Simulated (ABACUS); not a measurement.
## MnO: band-structure run (part 1 of 2)

The run: band-structure run of MnO (2 atoms in the cell). Method and program: Kohn-Sham DFT of a periodic cell, LDA, SG15 ONCV 1.2 PBE, spin-polarised (ABACUS 3.10.1).

The structure derives from a Materials Project entry. It belongs to a series of runs on one base structure; here: bands on the converged density.

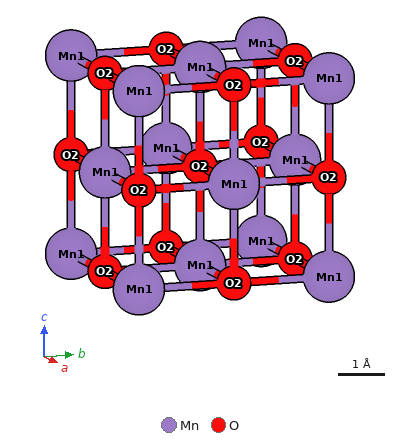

The structure as given in the input (ball-and-stick view of the cell 4 times as large as that of the calculation, set on its symmetry axes, seen slightly off an axis; atoms are numbered from 1 in the order of the input). An atom can appear more than once, as a periodic image.

### Key numbers

- outcome: converged
- space group (tolerance 0.01 Å): Fm-3m (225)
- electrons treated: 21
- net moment of the cell: 4.58 μB
- integrated absolute moment: 4.58 μB
- hardware: 4 threads of AMD EPYC (Zen 5), 64 GiB of memory available, shared host

Points of doubt noted for this run: home made orbitals.

### Input file
```
INPUT_PARAMETERS
suffix              MnO
calculation         nscf
basis_type          lcao
pseudo_dir          ./
orbital_dir         ./
symmetry            -1
dft_functional      pz
ecutwfc             100.0
pseudo_rcut         7
nspin               2
nbands              23
ks_solver           genelpa
smearing_method     fd
smearing_sigma      0.00367493
scf_thr             1e-07
scf_nmax            100
mixing_type         broyden
mixing_beta         0.4
init_chg            file
out_band            1
```

### File STRU
```
ATOMIC_SPECIES
Mn 54.9380 Mn_ONCV_PBE-1.2.upf
O 15.9990 O_ONCV_PBE-1.2.upf

NUMERICAL_ORBITAL
Mn_confined-atom_7au_3s2p2d1f.orb
O_confined-atom_6au_2s2p1d.orb

LATTICE_CONSTANT
1.8897261246

LATTICE_VECTORS
0.0000000000 2.2239077050 2.2239077050
2.2239077050 0.0000000000 2.2239077050
2.2239077050 2.2239077050 0.0000000000

ATOMIC_POSITIONS
Direct

Mn
0.0
1
0.0000000000 0.0000000000 0.0000000000 1 1 1 mag 4

O
0.0
1
0.5000000000 0.5000000000 0.5000000000 1 1 1 mag 0
```

### File KPT
```
K_POINTS
12
Line
0.00000000 0.00000000 0.00000000 10 // G
0.50000000 0.00000000 0.50000000 10 // X
0.50000000 0.25000000 0.75000000 10 // W
0.37500000 0.37500000 0.75000000 10 // K
0.00000000 0.00000000 0.00000000 10 // G
0.50000000 0.50000000 0.50000000 10 // L
0.62500000 0.25000000 0.62500000 10 // U
0.50000000 0.25000000 0.75000000 10 // W
0.50000000 0.50000000 0.50000000 10 // L
0.37500000 0.37500000 0.75000000 1 // K
0.62500000 0.25000000 0.62500000 10 // U
0.50000000 0.00000000 0.50000000 1 // X
```

Command:
```bash
OMP_NUM_THREADS=1 mpirun -np 4 abacus > log
```

### The program's output
```
ABACUS v3.10.1

               Atomic-orbital Based Ab-initio Computation at UStc

 ------------------------------------------------------------------------------------

 READING GENERAL INFORMATION
                           global_out_dir = OUT.MnO/
                           global_in_card = INPUT
                               pseudo_dir = ./
                              orbital_dir = ./
                                    DSIZE = 4
                                    GSIZE = 1

 READING UNITCELL INFORMATION
                                    ntype = 2
                  lattice constant (Bohr) = 1.88973
              lattice constant (Angstrom) = 1

 READING ATOM TYPE 1
                               atom label = Mn
                      L=0, number of zeta = 3
                      L=1, number of zeta = 2
                      L=2, number of zeta = 2
                      L=3, number of zeta = 1
             number of atom for this type = 1
               magnetization of element 1 = 4

 READING ATOM TYPE 2
                               atom label = O
                      L=0, number of zeta = 2
                      L=1, number of zeta = 2
                      L=2, number of zeta = 1
             number of atom for this type = 1
               magnetization of element 2 = 0

                        TOTAL ATOM NUMBER = 2
DIRECT COORDINATES
    atom                   x                   y                   z     mag                  vx                  vy                  vz
taud_Mn1            0.0000000000        0.0000000000        0.0000000000  4.0000        0.0000000000        0.0000000000        0.0000000000
taud_O1            0.5000000000        0.5000000000        0.5000000000  0.0000        0.0000000000        0.0000000000        0.0000000000

                          Volume (Bohr^3) = 148.449
                             Volume (A^3) = 21.9978

 Lattice vectors: (Cartesian coordinate: in unit of a_0)
                   +0            +2.22391            +2.22391
             +2.22391                  +0            +2.22391
             +2.22391            +2.22391                  +0
 Reciprocal vectors: (Cartesian coordinate: in unit of 2 pi/a_0)
            -0.224829           +0.224829           +0.224829
            +0.224829           -0.224829           +0.224829
            +0.224829           +0.224829           -0.224829
 The esolver type has been set to : ksdft_lcao

                PAO radial cut off (Bohr) = 7

 Read in pseudopotential file is Mn_ONCV_PBE-1.2.upf
                     pseudopotential type = NC
          exchange-correlation functional = PBE
                 nonlocal core correction = 0
                        valence electrons = 15
                                     lmax = 2
                           number of zeta = 0
                     number of projectors = 6
                           L of projector = 0
                           L of projector = 0
                           L of projector = 1
                           L of projector = 1
                           L of projector = 2
                           L of projector = 2
 XC functional updated to : pz
          exchange-correlation functional = PZ
                PAO radial cut off (Bohr) = 7

 Read in pseudopotential file is O_ONCV_PBE-1.2.upf
                     pseudopotential type = NC
          exchange-correlation functional = PBE
                 nonlocal core correction = 0
                        valence electrons = 6
                                     lmax = 1
                           number of zeta = 0
                     number of projectors = 4
                           L of projector = 0
                           L of projector = 0
                           L of projector = 1
                           L of projector = 1
 XC functional updated to : pz
          exchange-correlation functional = PZ
     initial pseudo atomic orbital number = 0
 The readin total magnetization is 4

 SETUP THE ELECTRONS NUMBER
            electron number of element Mn = 15
      total electron number of element Mn = 15
             electron number of element O = 6
       total electron number of element O = 6
            AUTOSET number of electrons:  = 21
                           occupied bands = 11
                                   NLOCAL = 39
                                   NBANDS = 23
                                   NBANDS = 23
                                   NLOCAL = 39

%%%%%%%%%%%%%%%%%%%%%%%%%%%%%%%%%%%%%%%%%%%%%%%%%%%%%%%%%%%%%%%%%%%%%%%%%%%%%%%%%%%%%%%%%%%%%%%%%%%%%%%%%%
 Warning: the number of valence electrons in pseudopotential > 7 for Mn: [Ar] 3d5 4s2
 Pseudopotentials with additional electrons can yield (more) accurate outcomes, but may be less efficient.
 If you're confident that your chosen pseudopotential is appropriate, you can safely ignore this warning.
%%%%%%%%%%%%%%%%%%%%%%%%%%%%%%%%%%%%%%%%%%%%%%%%%%%%%%%%%%%%%%%%%%%%%%%%%%%%%%%%%%%%%%%%%%%%%%%%%%%%%%%%%%

 SETUP THE PLANE WAVE BASIS
 energy cutoff for charge/potential (unit:Ry) = 400
            fft grid for charge/potential = [ 40, 40, 40 ]
                        fft grid division = [ 5, 5, 5 ]
        big fft grid for charge/potential = [ 8, 8, 8 ]
                                     nbxx = 128
                                     nrxx = 16000

 SETUP PLANE WAVES FOR CHARGE/POTENTIAL
                    number of plane waves = 19987
                         number of sticks = 967

 PARALLEL PW FOR CHARGE/POTENTIAL
     PROC   COLUMNS(POT)             PW
        1            241           4997
        2            241           4997
        3            244           4996
        4            241           4997
 --------------- sum -------------------
        4            967          19987
                            number of |g| = 240
                                  max |g| = 36.142
                                  min |g| = 0.151645

----------- Double Check Mixing Parameters Begin ------------
mixing_type: broyden
mixing_beta: 0.4
mixing_gg0: 1
mixing_gg0_min: 0.1
mixing_beta_mag: 1.6
mixing_gg0_mag: 0
mixing_ndim: 8
----------- Double Check Mixing Parameters End ------------

 SETUP K-POINTS
                                    nspin = 2
                                   nkstot = 102
K-POINTS DIRECT COORDINATES
 KPOINTS    DIRECT_X    DIRECT_Y    DIRECT_Z  WEIGHT
       1  0.00000000  0.00000000  0.00000000  1.0000
       2  0.05000000  0.00000000  0.05000000  1.0000
       3  0.10000000  0.00000000  0.10000000  1.0000
       4  0.15000000  0.00000000  0.15000000  1.0000
       5  0.20000000  0.00000000  0.20000000  1.0000
       6  0.25000000  0.00000000  0.25000000  1.0000
       7  0.30000000  0.00000000  0.30000000  1.0000
       8  0.35000000  0.00000000  0.35000000  1.0000
       9  0.40000000  0.00000000  0.40000000  1.0000
      10  0.45000000  0.00000000  0.45000000  1.0000
      11  0.50000000  0.00000000  0.50000000  1.0000
      12  0.50000000  0.02500000  0.52500000  1.0000
      13  0.50000000  0.05000000  0.55000000  1.0000
      14  0.50000000  0.07500000  0.57500000  1.0000
      15  0.50000000  0.10000000  0.60000000  1.0000
      16  0.50000000  0.12500000  0.62500000  1.0000
      17  0.50000000  0.15000000  0.65000000  1.0000
      18  0.50000000  0.17500000  0.67500000  1.0000
      19  0.50000000  0.20000000  0.70000000  1.0000
      20  0.50000000  0.22500000  0.72500000  1.0000
      21  0.50000000  0.25000000  0.75000000  1.0000
      22  0.48750000  0.26250000  0.75000000  1.0000
      23  0.47500000  0.27500000  0.75000000  1.0000
      24  0.46250000  0.28750000  0.75000000  1.0000
      25  0.45000000  0.30000000  0.75000000  1.0000
      26  0.43750000  0.31250000  0.75000000  1.0000
      27  0.42500000  0.32500000  0.75000000  1.0000
      28  0.41250000  0.33750000  0.75000000  1.0000
      29  0.40000000  0.35000000  0.75000000  1.0000
      30  0.38750000  0.36250000  0.75000000  1.0000
[... 72 further k points ...]

           k-point number in this process = 102
       minimum distributed K point number = 102
                             nks(nspin=2) = 204
                          nkstot(nspin=2) = 204

[... K-POINTS CARTESIAN COORDINATES: 204 rows ...]

[... K-POINTS DIRECT COORDINATES: 204 rows ...]

 SETUP PLANE WAVES FOR WAVE FUNCTIONS
     energy cutoff for wavefunc (unit:Ry) = 100
              fft grid for wave functions = [ 40, 40, 40 ]
                    number of plane waves = 3143
                         number of sticks = 283

 PARALLEL PW FOR WAVE FUNCTIONS
     PROC   COLUMNS(POT)             PW
        1             71            787
        2             71            786
        3             71            786
        4             70            784
 --------------- sum -------------------
        4            283           3143

 SET NONLOCAL PSEUDOPOTENTIAL PROJECTORS
 SET NONLOCAL PSEUDOPOTENTIAL PROJECTORS
 max number of nonlocal projetors among all species is 6

 -------------------------------------------
 NONSELF-CONSISTENT
 -------------------------------------------
```
